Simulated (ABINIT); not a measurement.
# Ti₂O: geometry relaxation (part 2 of 4)

Continued. System: Ti₂O (P-3m1, 3 atoms in the cell). Method: Kohn-Sham DFT of a periodic cell, LDA, JTH PAW LDA v2.0, no spin polarisation (ABINIT 10.8.3); cutoff 625.86 eV, 10×10×6 k-mesh, fermi-dirac of 0.05 eV. The structure derives from an entry of the Crystallography Open Database.

Geometry of the input (Å; fractional positions):
```
2.9194  0.0000  0.0000
-1.4597  2.5283  0.0000
0.0000  0.0000  4.7130
Ti 0.3333  0.6667  0.7213
Ti 0.6667  0.3333  0.2787
O  0.0000  0.0000  0.0000
```

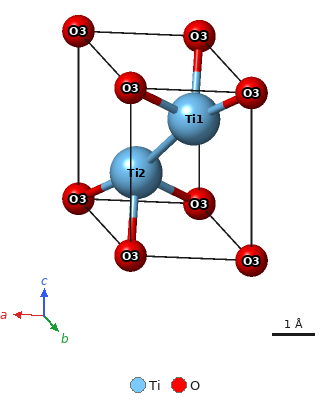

*The structure as given in the input (ball-and-stick view of the cell of the calculation, seen at an oblique angle; atoms are numbered from 1 in the order of the input).*

The program's output, continued
```
 Cartesian coordinates (xcart) [bohr]
 -2.78008690847282E-17  3.17683972071156E+00  6.46197381228801E+00
  2.75122390190335E+00  1.58841986035578E+00  2.45810929001174E+00
  8.11332503954921E-30  4.21580735607002E-29  0.00000000000000E+00
 Reduced coordinates (xred)
  3.33333333333333E-01  6.66666666666667E-01  7.24429776962728E-01
  6.66666666666667E-01  3.33333333333333E-01  2.75570223037272E-01
  5.89797510410230E-30  8.84696265617865E-30  0.00000000000000E+00
 Cartesian forces (fcart) [Ha/bohr]; max,rms= 2.17148E-02 1.02364E-02 (free atoms)
 -4.89354069163830E-29 -1.03593857972875E-28  2.17147741460012E-02
  4.89354069163830E-29  6.59233641645568E-29 -2.17147741460012E-02
 -0.00000000000000E+00  3.76704938083182E-29 -0.00000000000000E+00
 Gradient of E wrt nuclear positions in reduced coordinates (gred)
  2.69264522315439E-28  3.59019363087252E-28 -1.93697589930001E-01
 -2.69264522315439E-28 -1.79509681543626E-28  1.93697589930001E-01
 -0.00000000000000E+00 -1.79509681543626E-28 -0.00000000000000E+00
 Scale of Primitive Cell (acell) [bohr]
  5.50244780380669E+00  5.50244780378318E+00  8.92008310229976E+00
 Real space primitive translations (rprimd) [bohr]
  5.50244780380669E+00  0.00000000000000E+00  0.00000000000000E+00
 -2.75122390190335E+00  4.76525958106733E+00  0.00000000000000E+00
  0.00000000000000E+00  0.00000000000000E+00  8.92008310229976E+00
 Unitary Cell Volume (ucvol) [Bohr^3]=  2.33889860669908E+02
 Angles (23,13,12)= [degrees]
  9.00000000000000E+01  9.00000000000000E+01  1.20000000000141E+02
 Lengths [Bohr]
  5.50244780380669E+00  5.50244780378318E+00  8.92008310229976E+00
 Stress tensor in cartesian coordinates (strten) [Ha/bohr^3]
  3.39404259152715E-05  0.00000000000000E+00  0.00000000000000E+00
  0.00000000000000E+00  3.39404262549824E-05  0.00000000000000E+00
  0.00000000000000E+00  0.00000000000000E+00 -2.10171290956247E-05
 Total energy (etotal) [Ha]= -1.33739079050355E+02

 Difference of energy with previous step (new-old):
           Absolute (Ha)=-1.49758E-03
           Relative     =-1.11978E-05

--- Iteration: ( 3/60) Internal Cycle: (1/1)
--------------------------------------------------------------------------------

---SELF-CONSISTENT-FIELD CONVERGENCE--------------------------------------------

--- !BeginCycle
iteration_state: {dtset: 1, itime: 3, icycle: 1, }
solver: {iscf: 17, nstep: 100, nline: 4, wfoptalg: 10, }
tolerances: {tolvrs: 1.00E-09, }
...

     iter   Etot(hartree)      deltaE(h)  residm     nres2
 ETOT  1  -132.83447354748    -1.328E+02 1.523E+05 8.364E+01
 ETOT  2  -133.97150439732    -1.137E+00 3.005E+02 1.189E+02
 ETOT  3  -133.75421347126     2.173E-01 1.617E+02 8.321E+00
 ETOT  4  -133.74196370079     1.225E-02 1.448E+01 6.764E-01
 ETOT  5  -133.74116074959     8.030E-04 1.676E-02 6.427E-02
 ETOT  6  -133.74120774931    -4.700E-05 2.252E-02 5.656E-03
 ETOT  7  -133.74120279524     4.954E-06 7.813E-03 5.708E-04
 ETOT  8  -133.74120330617    -5.109E-07 7.825E-03 1.018E-04
 ETOT  9  -133.74120327586     3.032E-08 1.232E-02 4.255E-06
 ETOT 10  -133.74120327764    -1.784E-09 4.290E-03 1.557E-06
 ETOT 11  -133.74120327657     1.075E-09 3.901E-03 2.280E-08
 ETOT 12  -133.74120327664    -7.481E-11 6.324E-04 1.579E-09
 ETOT 13  -133.74120327665    -7.276E-12 8.150E-04 9.862E-10

 At SCF step   13       nres2   =  9.86E-10 < tolvrs=  1.00E-09 =>converged.

 Cartesian components of stress tensor (hartree/bohr^3)
  sigma(1 1)= -1.03949005E-04  sigma(3 2)=  0.00000000E+00
  sigma(2 2)= -1.03949005E-04  sigma(3 1)=  0.00000000E+00
  sigma(3 3)=  5.26739454E-05  sigma(2 1)=  0.00000000E+00

--- !ResultsGS
iteration_state: {dtset: 1, itime: 3, icycle: 1, }
comment   : Summary of ground state results
lattice_vectors:
- [  5.4785763,   0.0000000,   0.0000000, ]
- [ -2.7392881,   4.7445862,   0.0000000, ]
- [  0.0000000,   0.0000000,   8.9438570, ]
lattice_lengths: [   5.47858,    5.47858,    8.94386, ]
lattice_angles: [ 90.000,  90.000, 120.000, ] # degrees, (23, 13, 12)
lattice_volume:   2.3248284E+02
convergence: {deltae: -7.276E-12, res2:  9.862E-10, residm:  8.150E-04, diffor: null, }
etotal    :  -1.33741203E+02
entropy   :   0.00000000E+00
fermie    :   3.61005451E-01
cartesian_stress_tensor: # hartree/bohr^3
- [ -1.03949005E-04,   0.00000000E+00,   0.00000000E+00, ]
- [  0.00000000E+00,  -1.03949005E-04,   0.00000000E+00, ]
- [  0.00000000E+00,   0.00000000E+00,   5.26739454E-05, ]
pressure_GPa:   1.5223E+00
xred      :
- [  3.3333E-01,   6.6667E-01,   7.3439E-01, Ti]
- [  6.6667E-01,   3.3333E-01,   2.6561E-01, Ti]
- [  2.2045E-29,   4.0706E-29,   0.0000E+00,  O]
cartesian_forces: # hartree/bohr
- [  8.19143846E-30,   3.31053044E-29,   3.55596509E-03, ]
- [ -1.63828769E-29,  -3.78346336E-29,  -3.55596509E-03, ]
- [  8.19143846E-30,   4.72932920E-30,  -0.00000000E+00, ]
force_length_stats: {min:   9.45865839E-30, max:   3.55596509E-03, mean:   2.37064339E-03, }
...

 Integrated electronic density in atomic spheres:
 ------------------------------------------------
 Atom  Sphere_radius  Integrated_density
    1        2.30803         10.35410612
    2        2.30803         10.35410612
    3        1.41465          4.59146213

---OUTPUT-----------------------------------------------------------------------

 Cartesian coordinates (xcart) [bohr]
  2.68700316154087E-16  3.16305748743480E+00  6.56823456643594E+00
  2.73928813776473E+00  1.58152874371740E+00  2.37562239516536E+00
  9.26937356579518E-30  1.93133807391494E-28  0.00000000000000E+00
 Reduced coordinates (xred)
  3.33333333333333E-01  6.66666666666667E-01  7.34385019196457E-01
  6.66666666666667E-01  3.33333333333333E-01  2.65614980803543E-01
  2.20450027853003E-29  4.07061433773524E-29  0.00000000000000E+00
 Cartesian forces (fcart) [Ha/bohr]; max,rms= 3.55597E-03 1.67630E-03 (free atoms)
  8.19143845570892E-30  3.31053043823652E-29  3.55596508758071E-03
 -1.63828769114178E-29 -3.78346335798460E-29 -3.55596508758071E-03
  8.19143845570892E-30  4.72932919748075E-30 -0.00000000000000E+00
 Gradient of E wrt nuclear positions in reduced coordinates (gred)
 -4.48774203859065E-29 -1.34632261157719E-28 -3.18040431037699E-02
  8.97548407718129E-29  1.34632261157719E-28  3.18040431037699E-02
 -4.48774203859065E-29  4.55369290753769E-45 -0.00000000000000E+00
 Scale of Primitive Cell (acell) [bohr]
  5.47857627552945E+00  5.47857627550603E+00  8.94385696160130E+00
 Real space primitive translations (rprimd) [bohr]
  5.47857627552945E+00  0.00000000000000E+00  0.00000000000000E+00
 -2.73928813776472E+00  4.74458623115220E+00  0.00000000000000E+00
  0.00000000000000E+00  0.00000000000000E+00  8.94385696160130E+00
 Unitary Cell Volume (ucvol) [Bohr^3]=  2.32482839645497E+02
 Angles (23,13,12)= [degrees]
  9.00000000000000E+01  9.00000000000000E+01  1.20000000000141E+02
 Lengths [Bohr]
  5.47857627552945E+00  5.47857627550603E+00  8.94385696160130E+00
 Stress tensor in cartesian coordinates (strten) [Ha/bohr^3]
 -1.03949004958828E-04  0.00000000000000E+00  0.00000000000000E+00
  0.00000000000000E+00 -1.03949004616577E-04  0.00000000000000E+00
  0.00000000000000E+00  0.00000000000000E+00  5.26739453811445E-05
 Total energy (etotal) [Ha]= -1.33741203276647E+02

 Difference of energy with previous step (new-old):
           Absolute (Ha)=-2.12423E-03
           Relative     =-1.58832E-05

--- Iteration: ( 4/60) Internal Cycle: (1/1)
--------------------------------------------------------------------------------

---SELF-CONSISTENT-FIELD CONVERGENCE--------------------------------------------

--- !BeginCycle
iteration_state: {dtset: 1, itime: 4, icycle: 1, }
solver: {iscf: 17, nstep: 100, nline: 4, wfoptalg: 10, }
tolerances: {tolvrs: 1.00E-09, }
...

     iter   Etot(hartree)      deltaE(h)  residm     nres2
 ETOT  1  -133.73662843264    -1.337E+02 4.139E+00 4.654E-01
 ETOT  2  -133.74085047441    -4.222E-03 1.293E-01 2.470E-01
 ETOT  3  -133.74139169934    -5.412E-04 4.255E-02 2.681E-02
 ETOT  4  -133.74141681296    -2.511E-05 9.102E-04 4.002E-04
 ETOT  5  -133.74141876664    -1.954E-06 6.944E-04 2.842E-05
 ETOT  6  -133.74141881971    -5.307E-08 9.177E-05 3.262E-06
 ETOT  7  -133.74141882470    -4.988E-09 4.684E-04 8.209E-07
 ETOT  8  -133.74141882468     1.714E-11 1.149E-04 1.227E-08
 ETOT  9  -133.74141882482    -1.451E-10 3.270E-04 1.936E-09
 ETOT 10  -133.74141882483    -1.074E-11 1.251E-04 2.794E-10

 At SCF step   10       nres2   =  2.79E-10 < tolvrs=  1.00E-09 =>converged.

 Cartesian components of stress tensor (hartree/bohr^3)
  sigma(1 1)= -7.81765630E-05  sigma(3 2)=  0.00000000E+00
  sigma(2 2)= -7.81765627E-05  sigma(3 1)=  0.00000000E+00
  sigma(3 3)=  7.05189803E-05  sigma(2 1)=  0.00000000E+00

--- !ResultsGS
iteration_state: {dtset: 1, itime: 4, icycle: 1, }
comment   : Summary of ground state results
lattice_vectors:
- [  5.4932641,   0.0000000,   0.0000000, ]
- [ -2.7466320,   4.7573062,   0.0000000, ]
- [  0.0000000,   0.0000000,   8.9325148, ]
lattice_lengths: [   5.49326,    5.49326,    8.93251, ]
lattice_angles: [ 90.000,  90.000, 120.000, ] # degrees, (23, 13, 12)
lattice_volume:   2.3343466E+02
convergence: {deltae: -1.074E-11, res2:  2.794E-10, residm:  1.251E-04, diffor: null, }
etotal    :  -1.33741419E+02
entropy   :   0.00000000E+00
fermie    :   3.59673089E-01
cartesian_stress_tensor: # hartree/bohr^3
- [ -7.81765630E-05,   0.00000000E+00,   0.00000000E+00, ]
- [  0.00000000E+00,  -7.81765627E-05,   0.00000000E+00, ]
- [  0.00000000E+00,   0.00000000E+00,   7.05189803E-05, ]
pressure_GPa:   8.4178E-01
xred      :
- [  3.3333E-01,   6.6667E-01,   7.3619E-01, Ti]
- [  6.6667E-01,   3.3333E-01,   2.6381E-01, Ti]
- [  2.6540E-29,   4.5962E-29,   0.0000E+00,  O]
cartesian_forces: # hartree/bohr
- [  4.08476815E-29,  -8.01836277E-29,   1.66419506E-03, ]
- [  1.63390726E-29,   1.32067152E-28,  -1.66419506E-03, ]
- [ -5.71867541E-29,  -5.18835238E-29,  -0.00000000E+00, ]
force_length_stats: {min:   7.72154447E-29, max:   1.66419506E-03, mean:   1.10946337E-03, }
...

 Integrated electronic density in atomic spheres:
 ------------------------------------------------
 Atom  Sphere_radius  Integrated_density
    1        2.30803         10.34663828
    2        2.30803         10.34663828
    3        1.41465          4.59916231

---OUTPUT-----------------------------------------------------------------------

 Cartesian coordinates (xcart) [bohr]
 -2.76309361696933E-17  3.17153749879418E+00  6.57602209068683E+00
  2.74663204302637E+00  1.58576874939709E+00  2.35649272114890E+00
  1.95503554979011E-29  2.18657067798429E-28  0.00000000000000E+00
 Reduced coordinates (xred)
  3.33333333333333E-01  6.66666666666667E-01  7.36189329568588E-01
  6.66666666666667E-01  3.33333333333333E-01  2.63810670431412E-01
  2.65401535714294E-29  4.59623695408640E-29  0.00000000000000E+00
 Cartesian forces (fcart) [Ha/bohr]; max,rms= 1.66420E-03 7.84509E-04 (free atoms)
  4.08476815267712E-29 -8.01836277463187E-29  1.66419505813244E-03
  1.63390726107085E-29  1.32067151582172E-28 -1.66419505813244E-03
 -5.71867541374797E-29 -5.18835238358533E-29 -0.00000000000000E+00
 Gradient of E wrt nuclear positions in reduced coordinates (gred)
 -2.24387101929532E-28  4.93651624244971E-28 -1.48654470065519E-02
 -8.97548407718129E-29 -5.83406465016784E-28  1.48654470065519E-02
  3.14141942701345E-28  8.97548407718129E-29  0.00000000000000E+00
 Scale of Primitive Cell (acell) [bohr]
  5.49326408605274E+00  5.49326408602926E+00  8.93251481183574E+00
 Real space primitive translations (rprimd) [bohr]
  5.49326408605274E+00  0.00000000000000E+00  0.00000000000000E+00
 -2.74663204302637E+00  4.75730624819127E+00  0.00000000000000E+00
  0.00000000000000E+00  0.00000000000000E+00  8.93251481183574E+00
 Unitary Cell Volume (ucvol) [Bohr^3]=  2.33434656195392E+02
 Angles (23,13,12)= [degrees]
  9.00000000000000E+01  9.00000000000000E+01  1.20000000000141E+02
 Lengths [Bohr]
  5.49326408605274E+00  5.49326408602926E+00  8.93251481183574E+00
 Stress tensor in cartesian coordinates (strten) [Ha/bohr^3]
 -7.81765629947195E-05  0.00000000000000E+00  0.00000000000000E+00
  0.00000000000000E+00 -7.81765626549705E-05  0.00000000000000E+00
  0.00000000000000E+00  0.00000000000000E+00  7.05189802604998E-05
 Total energy (etotal) [Ha]= -1.33741418824835E+02

 Difference of energy with previous step (new-old):
           Absolute (Ha)=-2.15548E-04
           Relative     =-1.61168E-06

--- Iteration: ( 5/60) Internal Cycle: (1/1)
--------------------------------------------------------------------------------

---SELF-CONSISTENT-FIELD CONVERGENCE--------------------------------------------

--- !BeginCycle
iteration_state: {dtset: 1, itime: 5, icycle: 1, }
solver: {iscf: 17, nstep: 100, nline: 4, wfoptalg: 10, }
tolerances: {tolvrs: 1.00E-09, }
...

     iter   Etot(hartree)      deltaE(h)  residm     nres2
 ETOT  1  -133.70432545062    -1.337E+02 4.518E+00 1.940E+00
 ETOT  2  -133.74338075234    -3.906E-02 1.481E-01 1.387E+00
 ETOT  3  -133.74163347115     1.747E-03 1.573E-02 1.020E-01
 ETOT  4  -133.74168015024    -4.668E-05 1.259E-02 4.503E-03
 ETOT  5  -133.74169163209    -1.148E-05 2.937E-02 3.428E-04
 ETOT  6  -133.74169321969    -1.588E-06 2.058E-02 1.293E-05
 ETOT  7  -133.74169363527    -4.156E-07 2.566E-03 6.523E-07
 ETOT  8  -133.74169371399    -7.872E-08 5.114E-04 1.514E-07
 ETOT  9  -133.74169372479    -1.080E-08 1.303E-04 3.995E-09
 ETOT 10  -133.74169372631    -1.519E-09 6.021E-05 3.411E-10

 At SCF step   10       nres2   =  3.41E-10 < tolvrs=  1.00E-09 =>converged.

 Cartesian components of stress tensor (hartree/bohr^3)
  sigma(1 1)= -5.71869993E-06  sigma(3 2)=  0.00000000E+00
  sigma(2 2)= -5.71869959E-06  sigma(3 1)=  0.00000000E+00
  sigma(3 3)=  6.73699145E-05  sigma(2 1)=  0.00000000E+00

--- !ResultsGS
iteration_state: {dtset: 1, itime: 5, icycle: 1, }
comment   : Summary of ground state results
lattice_vectors:
- [  5.5339630,   0.0000000,   0.0000000, ]
- [ -2.7669815,   4.7925526,   0.0000000, ]
- [  0.0000000,   0.0000000,   8.8761510, ]
lattice_lengths: [   5.53396,    5.53396,    8.87615, ]
lattice_angles: [ 90.000,  90.000, 120.000, ] # degrees, (23, 13, 12)
lattice_volume:   2.3541158E+02
convergence: {deltae: -1.519E-09, res2:  3.411E-10, residm:  6.021E-05, diffor: null, }
etotal    :  -1.33741694E+02
entropy   :   0.00000000E+00
fermie    :   3.56785620E-01
cartesian_stress_tensor: # hartree/bohr^3
- [ -5.71869993E-06,   0.00000000E+00,   0.00000000E+00, ]
- [  0.00000000E+00,  -5.71869959E-06,   0.00000000E+00, ]
- [  0.00000000E+00,   0.00000000E+00,   6.73699145E-05, ]
pressure_GPa:  -5.4853E-01
xred      :
- [  3.3333E-01,   6.6667E-01,   7.3947E-01, Ti]
- [  6.6667E-01,   3.3333E-01,   2.6053E-01, Ti]
- [ -1.4585E-29,   2.1890E-29,   0.0000E+00,  O]
cartesian_forces: # hartree/bohr
- [ -4.86567257E-29,  -3.08980152E-46,  -7.68551011E-04, ]
- [  4.86567257E-29,   3.08980152E-46,   7.68551011E-04, ]
- [ -0.00000000E+00,  -0.00000000E+00,   3.61400724E-20, ]
force_length_stats: {min:   3.61400724E-20, max:   7.68551011E-04, mean:   5.12367340E-04, }
...

 Integrated electronic density in atomic spheres:
 ------------------------------------------------
 Atom  Sphere_radius  Integrated_density
    1        2.30803         10.33730973
    2        2.30803         10.33730973
    3        1.41465          4.60329939

---OUTPUT-----------------------------------------------------------------------

 Cartesian coordinates (xcart) [bohr]
  4.56308500405152E-17  3.19503505608316E+00  6.56365084928016E+00
  2.76698152456562E+00  1.59751752804158E+00  2.31250015238002E+00
 -1.41279212354771E-28  1.04908016949863E-28  0.00000000000000E+00
 Reduced coordinates (xred)
  3.33333333333333E-01  6.66666666666667E-01  7.39470390719187E-01
  6.66666666666667E-01  3.33333333333333E-01  2.60529609280813E-01
 -1.45845824794481E-29  2.18897998735307E-29  0.00000000000000E+00
 Cartesian forces (fcart) [Ha/bohr]; max,rms= 7.68551E-04 3.62298E-04 (free atoms)
 -4.86567257361268E-29 -3.08980151888026E-46 -7.68551010721933E-04
  4.86567257361268E-29  3.08980151888026E-46  7.68551010721933E-04
 -0.00000000000000E+00 -0.00000000000000E+00  3.61400724161835E-20
 Gradient of E wrt nuclear positions in reduced coordinates (gred)
  2.69264522315439E-28 -1.34632261157719E-28  6.82177482364643E-03
 -2.69264522315439E-28  1.34632261157719E-28 -6.82177482364643E-03
 -0.00000000000000E+00 -0.00000000000000E+00 -3.20784739976978E-19
 Scale of Primitive Cell (acell) [bohr]
  5.53396304913124E+00  5.53396304910759E+00  8.87615100166018E+00
 Real space primitive translations (rprimd) [bohr]
  5.53396304913124E+00  0.00000000000000E+00  0.00000000000000E+00
 -2.76698152456562E+00  4.79255258412474E+00  0.00000000000000E+00
  0.00000000000000E+00  0.00000000000000E+00  8.87615100166018E+00
 Unitary Cell Volume (ucvol) [Bohr^3]=  2.35411580736225E+02
 Angles (23,13,12)= [degrees]
  9.00000000000000E+01  9.00000000000000E+01  1.20000000000141E+02
 Lengths [Bohr]
  5.53396304913124E+00  5.53396304910759E+00  8.87615100166018E+00
 Stress tensor in cartesian coordinates (strten) [Ha/bohr^3]
 -5.71869992685436E-06  0.00000000000000E+00  0.00000000000000E+00
  0.00000000000000E+00 -5.71869959198334E-06  0.00000000000000E+00
  0.00000000000000E+00  0.00000000000000E+00  6.73699144880836E-05
 Total energy (etotal) [Ha]= -1.33741693726307E+02

 Difference of energy with previous step (new-old):
           Absolute (Ha)=-2.74901E-04
           Relative     =-2.05547E-06

--- Iteration: ( 6/60) Internal Cycle: (1/1)
--------------------------------------------------------------------------------

---SELF-CONSISTENT-FIELD CONVERGENCE--------------------------------------------

--- !BeginCycle
iteration_state: {dtset: 1, itime: 6, icycle: 1, }
solver: {iscf: 17, nstep: 100, nline: 4, wfoptalg: 10, }
tolerances: {tolvrs: 1.00E-09, }
...
```

Command: `abinit run.abi > log 2>&1`.
